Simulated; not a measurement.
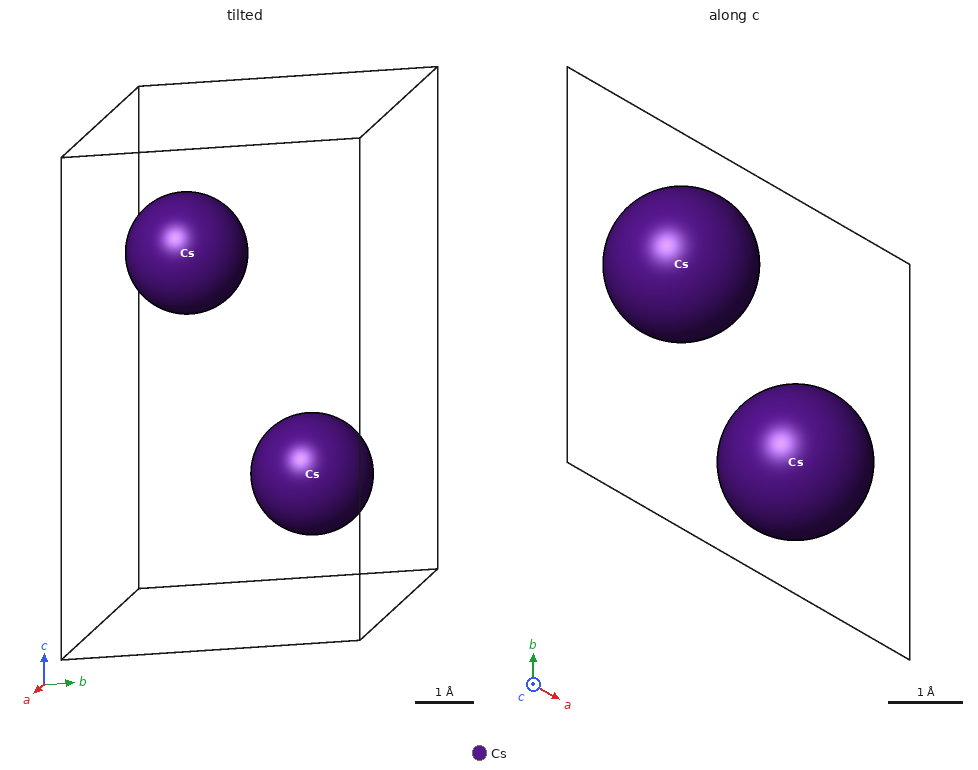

The crystal in a spheres-only representation, seen slightly off an axis and along the c axis. Lines trace the edges of the conventional unit cell.

Cs, space group P6_3/mmc (No. 194), a = 5.42 Å, b = 5.42 Å, c = 9.04 Å, α = 90.00°, β = 90.00°, γ = 120.00°.

Method used: DFT PBE, scalar-relativistic, plane waves, PAW. It ran with a plane-wave cutoff of 420 eV, k-mesh 9×9×6, Gaussian smearing of 0.1 eV, no spin polarisation.

### What is the electronic character?

No gap: in this calculation bands cross the Fermi level.

### Under what pressure is the structure?

The computed pressure is 0.0 GPa, close to zero.

The structure was taken from a structure listed in the Materials Project, with elements exchanged, so it need not be a known form of the compound. The cell was then strained or its atoms displaced on purpose. An electronic-structure calculation with the program was run on it.

Timing: the PBE single point behind this (2 atoms in its input) took 15 s of wall time on one thread (processor not recorded). The program was a development build.
